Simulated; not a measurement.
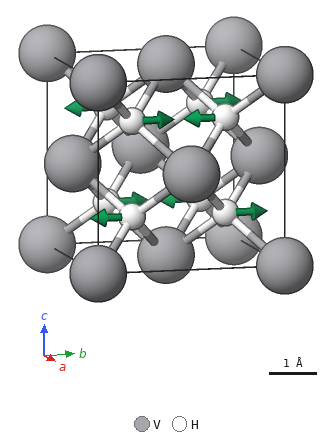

One vibrational mode of solid VH₂ at the zone centre. The green arrows give the relative displacements of the atoms. The picture is a ball-and-stick view of the conventional cell (4 times the calculation's cell), seen slightly off an axis. Lengths and directions refer to the drawn axes.

Level of theory: DFT LDA, scalar-relativistic, plane waves, PAW. (plane-wave cutoff 420 eV; k-point mesh 18 × 18 × 18; occupations fermi dirac; smearing width 0.15 eV; no spin polarisation)

The frequencies depend somewhat on the k-mesh and the smearing.

Q: Describe the mode and give its frequency.

A: This is the T₂g mode (triply degenerate; one member of the set is drawn) at 1404 cm⁻¹, the highest optical level, Raman-active by symmetry. The V atoms stay at rest; atoms of one kind move against one another, with no net shift of their sublattice.

A run of the LDA phonon calculation behind this took 31 s on one thread of Arm Neoverse V1, with a peak memory of 0.59 GiB. The host was shared with other jobs. The program was a development build.
